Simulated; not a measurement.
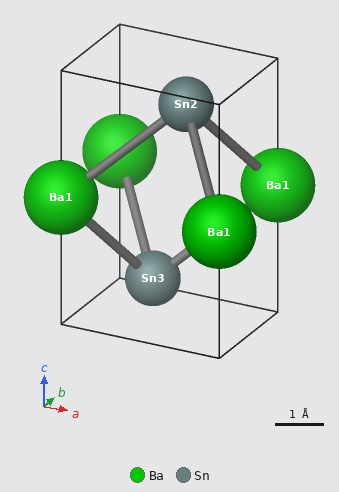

Fig. 1: The structure as given in the input (ball-and-stick view of the cell of the calculation, seen slightly off an axis; atoms are numbered from 1 in the order of the input).

**BaSn$_{2}$: single-point calculation**

- system: BaSn$_{2}$ (P-3m1, 3 atoms in the cell)
- method: DFT, PBEsol, plane waves, PAW, no spin polarisation

The structure derives from an entry of the Crystallography Open Database. Figures and captions count atoms from 1; the log counts them from 0 in places.

**Input**
```yaml
crystal:
  lattice:
    - [4.682285273864, 2.886759804117e-11, 0.0]
    - [-2.341142636957, 4.054977994917, 0.0]
    - [0.0, 0.0, 5.4211453944]
  atoms:
    - { symbol: Ba, position: [0.0, 0.0, 0.5] }
    - { symbol: Sn, position: [0.6666666666667, 0.3333333333333, 0.8956991687] }
    - { symbol: Sn, position: [0.3333333333333, 0.6666666666667, 0.1043008313] }
basis:
  ecutwfc: 420
  ecutrho_ratio: 4
  xc_grid: 3
kpoints:
  mp_grid: { grid: [8, 8, 6], shift: [0.5, 0.5, 0.5] }
hamiltonian:
  xc: pbesol
scf:
  occupations: { method: gaussian, width: 0.05 }
output:
  forces: true
  stress: true
  write_density: true
  write_potential: true
  elf: true
  volumetric_format: npy
```

Launch command:
```bash
dft run input.yaml --threads 4 --pin off --max-ram 4096MiB --backend cpu --events-out ev --progress --plain --runs-dir out
```

**Output**
```
Warning: crystal.symmetry: narrowed to the stabiliser of the k-point mesh — unitary ops 12 → 4; excluded 8 operations that carry a point of the 8×8×6 mesh (shift [0.5, 0.5, 0.5]) off the mesh (the run samples exactly the mesh kpoints.mp_grid names, as under crystal.symmetry.detect: false, and its converged state has the mesh's symmetry, not the crystal's; ε∞, the Born charges and the force constants of a linear response (`dielectric:` by the response, `phonons.method: dfpt`) are averaged over those of the crystal's operations that the state keeps within a tolerance, where `mesh_tensors`, `unaveraged_element` or `gamma_mean_max_change_ev_ang2` stands beside them; a row that `dielectric.field_direction` solves alone is averaged likewise, with nothing beside; a Γ-centred mesh of equal divisions is mapped onto itself by every operation and keeps the whole group, as does a half-shifted one under kpoints.further_shifts: images)
Engine: dft, aarch64-unknown-linux-gnu
Pseudopotentials: kind: paw
Pseudopotential: Ba, paw, valence charge 10, recommended cutoff 420 eV (normal), Ba.paw
Pseudopotential: Sn, paw, valence charge 14, recommended cutoff 420 eV (normal), Sn.paw
Functional definition: PBEsol
  exchange = pbesol_x
  correlation = pbesol_c
Crystal: 3 atoms, lattice volume = 102.929 Å³
Basis set: ecut = 420 eV, 1993 PW (Γ), exchange–correlation on 96×96×120 points (27 copies of the dense FFT grid, shifted against one another)
Bands: 23, of which v1, the nominal top of the filled ones, is band 19 counted from 1 (18 counted from 0)
Symmetry: 4 space group operations
k-points: 108 of 384
Non-local potential: Ba, projectors of the file, l = 0: 3, l = 1: 2, l = 2: 2, l = 3: 2
Non-local potential: Sn, projectors of the file, l = 0: 2, l = 1: 2, l = 2: 2, l = 3: 2
PAW form: soft (Blöchl's): semilocal exchange-correlation on the pseudo side does not see the compensation charge
PAW frozen core: Ba, regenerated for the run's functional, and the local potential with it (the file was generated under x = pbe(κ = 0.804, μ = 0.2195149727645171), c = pbe(β = 0.06672455060314922))
PAW frozen core: Sn, regenerated for the run's functional, and the local potential with it (the file was generated under x = pbe(κ = 0.804, μ = 0.2195149727645171), c = pbe(β = 0.06672455060314922))
PAW one-centre angular grid: Ba, 194 points (default); XC on 64 Gauss nodes
PAW one-centre angular grid: Sn, 590 points (default); XC on 64 Gauss nodes
Initial density: superposition of atomic densities (neutral atoms: chi_scale 0, normalization atom), corrected by the library's trained network
Initial wavefunctions: pseudopotential atomic-orbital guess
Functional: x = pbesol(κ = 0.804, μ = 0.12345679012345678), c = pbesol(β = 0.046)
SCF iter   1: F=—  HF=-17764.068004 eV  |F-HF|=—  |Δ(HF+E_count)|=         —  Δρ=2.82e-3  dr2=1.67e-2  ethr=1.77e-3  ⟨swp⟩=8.0  Hψ=13840  notcnv=0
preconditioner: auto → Kerker (q_TF=auto, 2.311 Å⁻¹)  [metal: Δε(μ)=0.027 eV  Ē_g=17.061 eV  σ=0.050 eV  W_gap=0.28  n_scr=20 (ndim 8)  ℏωp=22.0 eV  f_vac=0.000  D(μ)=0.34/eV (n_scr^D=0)]
SCF iter   2: F=—  HF=-17764.063111 eV  |F-HF|=—  |Δ(HF+E_count)|=   4.89e-3  Δρ=1.78e-3  dr2=8.79e-3  ethr=4.40e-5  ⟨swp⟩=1.8  Hψ=3777  notcnv=0
preconditioner: auto → Resta (q_TF=auto, 2.311 Å⁻¹)  ε∞=2.7  [insulator: Δε(μ)=0.184 eV  Ē_g=17.087 eV  σ=0.050 eV  W_gap=0.50  n_scr=20 (ndim 8)  ℏωp=22.0 eV  f_vac=0.000  D(μ)=0.34/eV (n_scr^D=0)  ε∞_Penn≈2.7]
SCF iter   3: F=—  HF=-17764.060863 eV  |F-HF|=—  |Δ(HF+E_count)|=   2.25e-3  Δρ=4.62e-4  dr2=2.42e-4  ethr=2.31e-5  ⟨swp⟩=3.1  Hψ=4632  notcnv=0
SCF iter   4: F=—  HF=-17764.060751 eV  |F-HF|=—  |Δ(HF+E_count)|=   1.12e-4  Δρ=2.28e-4  dr2=6.87e-5  ethr=6.37e-7  ⟨swp⟩=2.0  Hψ=4429  notcnv=0
SCF iter   5: F=—  HF=-17764.060726 eV  |F-HF|=—  |Δ(HF+E_count)|=   2.52e-5  Δρ=7.42e-5  dr2=9.49e-6  ethr=1.81e-7  ⟨swp⟩=2.0  Hψ=4417  notcnv=0
SCF iter   6: F=—  HF=-17764.060723 eV  |F-HF|=—  |Δ(HF+E_count)|=   2.86e-6  Δρ=1.57e-5  dr2=3.67e-7  ethr=2.50e-8  ⟨swp⟩=2.0  Hψ=4429  notcnv=0
SCF iter   7: F=-17764.060723 eV  HF=-17764.060723 eV  |F-HF|=7.28e-9  |Δ(HF+E_count)|=   9.84e-8  Δρ=2.82e-6  dr2=9.42e-9  ethr=2.63e-10  ⟨swp⟩=11.9  Hψ=21467  notcnv=0
SCF 1 converged in 7 iterations: F = -17764.060723 eV  dr2 = 9.42e-9
  greatest PAW one-centre occupation: 0.991 electrons in one spin orbital (limit 2), on the Sn atom at site 2 (counted from 0), in its partial waves of l = 2
SCF converged after 7 iterations
Free energy (F): -17764.060723 eV
Harris-Foulkes:  -17764.060723 eV  (|F-HF|=7.28e-9)
Internal energy: -17764.060285 eV  (E = F + TS)
E sigma→0 (E₀):  -17764.060504 eV
Entropy (-TS):   -0.000438 eV (-0.146 meV/atom)
Fermi energy:    9.265095 eV
--- Per-component energies (eV) ---
  E_band       = -253.150018
  E_kinetic    = 544.731843
  E_local      = -2515.680111  (includes V_loc(G=0)·N_el)
  E_nonlocal   = -2.579674
  E_hartree    = 1399.478515
  E_xc         = -925.821625
  E_vxc        = -330.262212  (∫ρ·V_xc dr)
  E_paw        = -13271.734329  (= ΣΔE_a)
  E_vpaw       = -748.323034  (= ΣTr[D̂ρ^β])
  E_aug_tail   = -0.000003  (compensation charges beyond the density's cutoff)
  E_ewald      = -2993.176014
  E_core_change = 0.721113  (= ΣΔE_core)
  E_smearing   = -0.000438  (= −TS)
  E_closure    = 0.000000  (closes the sum)
  Σ components = -17764.060723   (vs F -17764.060723, Δ=0.00e0)
--- Forces (eV/Å), atoms counted from 1 ---
  atom   1  Ba     0.00000000     0.00000000     0.00000000
  atom   2  Sn     0.01300332    -0.00750747    -0.04788241
  atom   3  Sn    -0.01300332     0.00750747     0.04788241
  max |Σ_I F_I| component: 0.00e0 eV/Å
--- Stress (GPa, compression-positive) ---
       -0.017763       0.085297      -0.009938
        0.085297       0.080730       0.005738
       -0.009937       0.005737       0.110665
  P = ⅓ Tr σ = 0.0579 GPa (0.579 kbar)
--- Band table (eV; the first three rows and the last of 108) ---
  k-point 0: bands = ["-18.9423", "-12.2838", "-12.2789", "-12.1707", "-12.1671", "-12.0716", "-12.0537", "-11.9961", "-11.9938", "-11.9516", "-11.9505", "-4.3252", "-4.0885", "-4.0529", "-0.3911", "4.9960", "7.5282", "7.8135", "8.3025", "9.9238", "10.5689", "11.1574", "11.8144"]
  k-point 1: bands = ["-18.9415", "-12.2844", "-12.2791", "-12.1709", "-12.1674", "-12.0714", "-12.0532", "-11.9959", "-11.9937", "-11.9514", "-11.9498", "-4.3986", "-4.0828", "-4.0501", "-0.1647", "4.5962", "7.2410", "7.9263", "8.9664", "9.7481", "10.2957", "11.0864", "11.3474"]
  k-point 2: bands = ["-18.9408", "-12.2850", "-12.2794", "-12.1712", "-12.1677", "-12.0712", "-12.0528", "-11.9957", "-11.9935", "-11.9510", "-11.9495", "-4.4669", "-4.0781", "-4.0473", "0.0812", "4.1847", "7.2369", "8.0230", "9.2278", "9.5552", "10.2987", "10.9434", "11.2498"]
  k-point 107: bands = ["-18.9280", "-12.2930", "-12.2307", "-12.1495", "-12.1476", "-12.1033", "-12.0503", "-12.0326", "-11.9909", "-11.9676", "-11.9432", "-4.3941", "-4.2385", "-4.1150", "1.0813", "2.5839", "6.4946", "7.2624", "8.5518", "9.4340", "10.7937", "10.9564", "11.8954"]
```

**File rho_z.tsv**
```
# z_ang	rho[e/angstrom^3]
# format = dft-planar-average/11
# lattice	4.682285274	0.000000000	0.000000000
# lattice	-2.341142637	4.054977995	0.000000000
# lattice	0.000000000	0.000000000	5.421145394
# sites	3
# site	56	0.000000000	0.000000000	2.710572697
# site	50	2.341142637	1.351659332	4.855715423
# site	50	-0.000000000	2.703318663	0.565429971
0.000000	4.820951e-1
0.135529	5.193152e-1
0.271057	6.125084e-1
0.406586	7.114426e-1
0.542115	7.556812e-1
0.677643	7.106473e-1
0.813172	5.902884e-1
0.948700	4.426085e-1
1.084229	3.134399e-1
1.219758	2.235847e-1
1.355286	1.716561e-1
1.490815	1.483092e-1
1.626344	1.462408e-1
1.761872	1.616051e-1
1.897401	1.902094e-1
2.032930	2.241353e-1
2.168458	2.532706e-1
2.303987	2.710366e-1
2.439515	2.779883e-1
2.575044	2.791836e-1
2.710573	2.790748e-1
2.846101	2.791836e-1
2.981630	2.779883e-1
3.117159	2.710366e-1
3.252687	2.532706e-1
3.388216	2.241353e-1
3.523745	1.902094e-1
3.659273	1.616051e-1
3.794802	1.462408e-1
3.930330	1.483092e-1
4.065859	1.716561e-1
4.201388	2.235847e-1
4.336916	3.134399e-1
4.472445	4.426085e-1
4.607974	5.902884e-1
4.743502	7.106473e-1
4.879031	7.556812e-1
5.014559	7.114426e-1
5.150088	6.125084e-1
5.285617	5.193152e-1
```

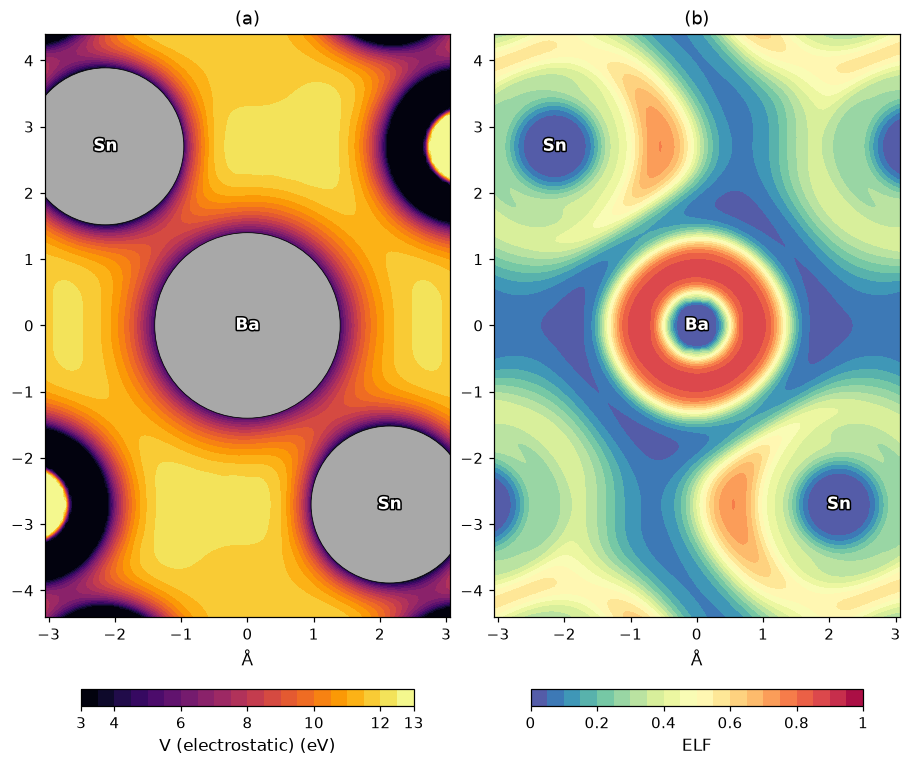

Fig. 2: (a) electrostatic potential (local pseudopotential plus Hartree) felt by an electron; (b) ELF on the (110) plane of the conventional cell. Grey discs, where drawn, cover atomic cores. Atoms in the plane: Ba and Sn. Ba–Sn (3.45 Å): the ELF is about 0.20 at the midpoint, as expected for ionic bonding with no shared pair. The strong features right at Ba lie inside the PAW spheres (semicore, d or f shells) and say nothing about bonding. Outside the cores the potential energy rises away from the atoms and is highest about 2.4 Å from the nearest atoms; outside the discs it spans about 9 eV, and its zero is arbitrary. Core electrons are frozen (PAW), so the fields are smoothed inside the atomic spheres.

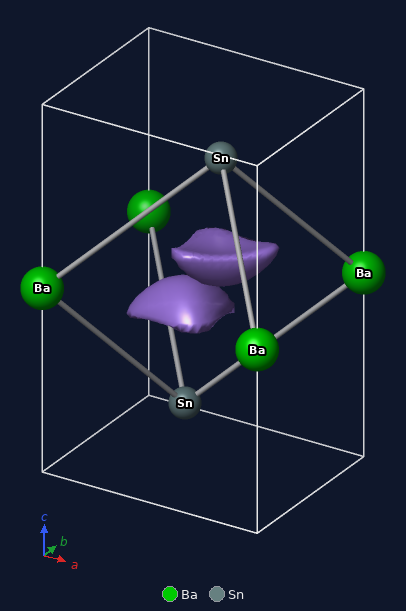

Fig. 3: Isosurface of the ELF at 0.65 (purple), seen slightly off an axis. Core shells and regions of very low density are left out. Sticks mark near contacts. The outline is the cell set on symmetry axes. Values along the shortest contacts: Sn–Sn (2.93 Å): the ELF is about 0.55 at the midpoint. Ba–Sn (3.45 Å): the ELF is about 0.20 at the midpoint, which marks a largely ionic contact.

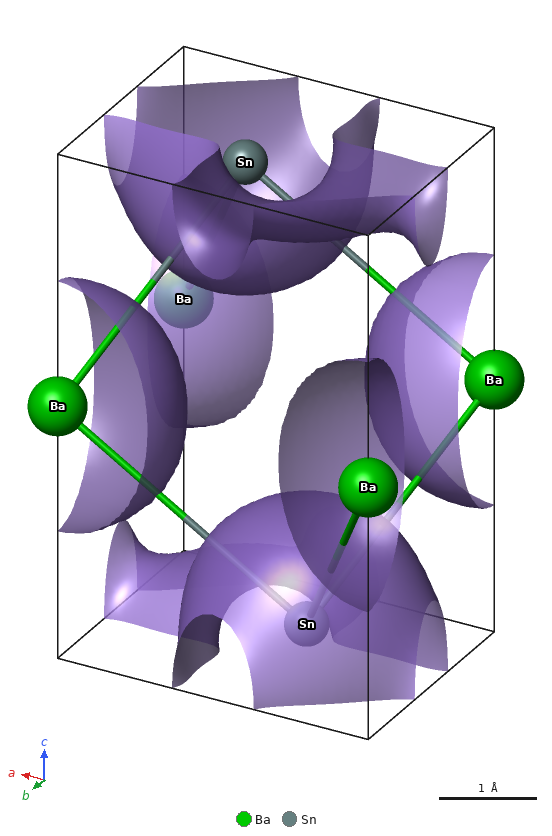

Fig. 4: Isosurface of the valence charge density (pseudo) at 0.2 e/Å³ (purple), seen at an oblique angle. Sticks mark near contacts. The outline is the cell set on symmetry axes. At this value the density is joined into sheets; it holds about 85 % of the electrons treated as valence (semicore included). It is pinched off along the Ba–Sn (3.45 Å) contacts. On the grid the lowest density along these lines, outside the cores, is 0.29 e/Å³ (Sn–Sn, 2.93 Å) and 0.12 e/Å³ (Ba–Sn, 3.45 Å).

**Summary**

```json
{"quantity": "outcome", "value": "converged"}
{"quantity": "space group (tolerance 0.01 Å)", "value": "P-3m1 (164)"}
{"quantity": "electrons treated", "value": "38"}
{"quantity": "free energy", "value": "−17764.0607 eV"}
{"quantity": "Fermi energy", "value": "9.265 eV"}
{"quantity": "pressure", "value": "0.06 GPa"}
{"quantity": "largest force (length of the vector)", "value": "0.050 eV/Å"}
{"quantity": "hardware", "value": "4 threads of an Arm (aarch64) CPU, shared host"}
{"quantity": "wall time", "value": "6.5 s (CPU time 24 s)"}
{"quantity": "peak memory", "value": "0.56 GiB"}
```

**Notes**

Settings chosen away from the usual ones: kpoints.mp_grid.shift = [0.5, 0.5, 0.5], basis.xc_grid = 3. Warnings of the run: the k-point mesh lowers the symmetry that the run can use.
